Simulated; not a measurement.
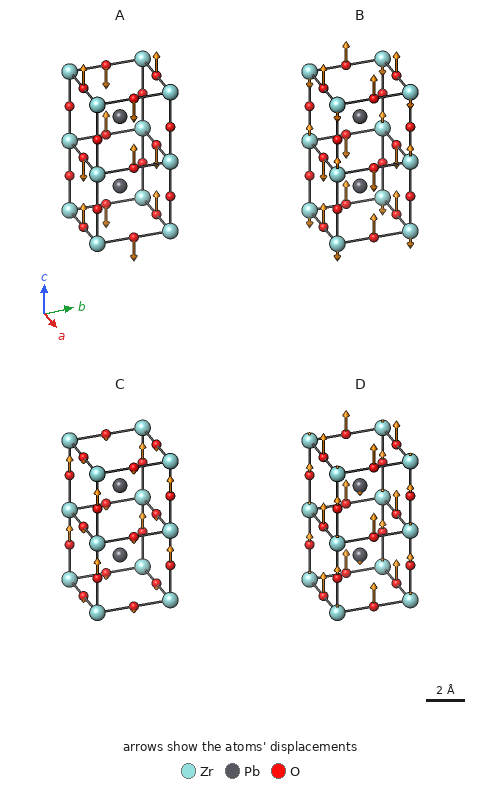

Four modes of crystalline ZrPbO3 at the zone centre of a doubled cell, in no order (one member of each degenerate set). The orange arrows are the displacements of the atoms (eigenvector over the root of the mass), of arbitrary overall length and sign. Style: ball-and-stick. Shown: the cell of the calculation, from a free direction. Only the shorter bonds are drawn.

Level of theory: DFT PBEsol, scalar-relativistic, plane waves, PAW. Settings: plane-wave cutoff 420 eV; k-point mesh 8 × 8 × 4; occupations gaussian; smearing width 0.05 eV; no spin polarisation.

Frequencies are those without the non-analytic (LO–TO) term.

**Rank the modes by frequency, softest first.**

D (134i cm⁻¹), A (130 cm⁻¹), B (379 cm⁻¹), C (550 cm⁻¹). D, triply degenerate: The O (2d) and O (1d) and Zr sublattices move against the Pb sublattice, along c of the drawn cell; the kinetic energy is shared as O 71 %, Pb 26 %, Zr 3 %. A, non-degenerate: The Zr and Pb and O (1d) atoms stay at rest; all motion is along c of the drawn cell; atoms of one kind move against one another, with no net shift of their sublattice. B, non-degenerate: The Pb and O (1d) atoms stay at rest; all motion is along c of the drawn cell; atoms of one kind move against one another, with no net shift of any sublattice; the kinetic energy is shared as O 50 %, Zr 50 %. C, triply degenerate: The Pb atoms hardly move; the O (1d) sublattice moves against the O (2d) and Zr sublattices, along c of the drawn cell; it stretches short O–Zr bonds (2.07 Å); the kinetic energy is shared as O 96 %, Zr 4 %. Not drawn: 1 imaginary level (55i cm⁻¹), so the structure is unstable.

Cost: the PBEsol phonon run behind this took 37 s of wall time on 2 threads of AMD EPYC 9R45 (Zen 5), with a peak memory of 1.1 GiB. Launch command: `dft run input.yaml --threads 2 --pin off --max-ram 5120MiB --backend cpu --events-out ev --progress --plain --runs-dir out`. The host was shared, and the program was a development build.
